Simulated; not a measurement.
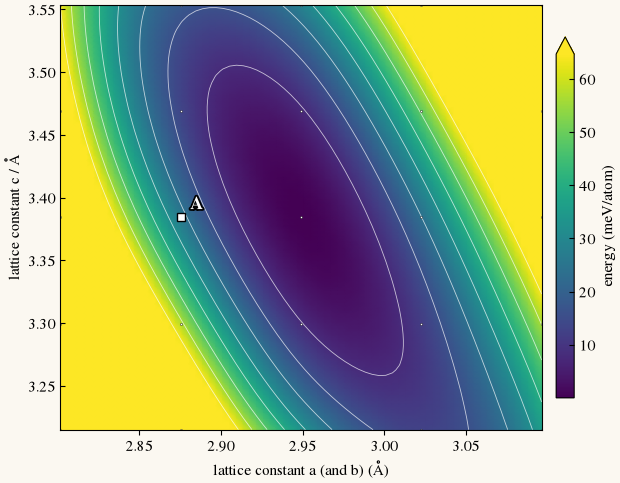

TiRh (P4/mmm, No. 123; 2 atoms in the cell). The energy is mapped over the lattice constants a and c of the conventional cell. Coordinates scanned: (1) lattice constant a (and b); (2) lattice constant c. Nothing is relaxed (symmetry fixes all fractional coordinates). Grid: 5 × 5 points. Points are written as (first, second). Energies are in meV/atom, from the lowest grid point. Theory: DFT r2SCAN, scalar-relativistic, plane waves, PAW. Settings: cutoff 520 eV, k-mesh 16×16×14 in the order of the run's cell vectors, methfessel-paxton smearing 0.2 eV, no spin polarisation.

In the figure: a smooth colour map with a few white contour lines, dots at the grid points, one colour for all values above the top of the scale, the point A. Between grid points the surface is interpolated.

Is A at rest? If not, where is it pushed?

A, at (2.875 Å, 3.384 Å), is not a stationary point. The computed force is 750 meV/atom for each Å towards larger values of lattice constant a (and b) and 260 meV/atom for each Å towards larger values of lattice constant c.

The run behind this (2 atoms in its input) took 5 min of wall time on one thread of Intel Xeon 6975P-C (Granite Rapids). Launch command: `dft run input.yaml --threads 1 --pin off --max-ram 2048MiB --backend cpu --events-out ev --progress --plain --runs-dir out`. The host was shared, and the program was a development build.
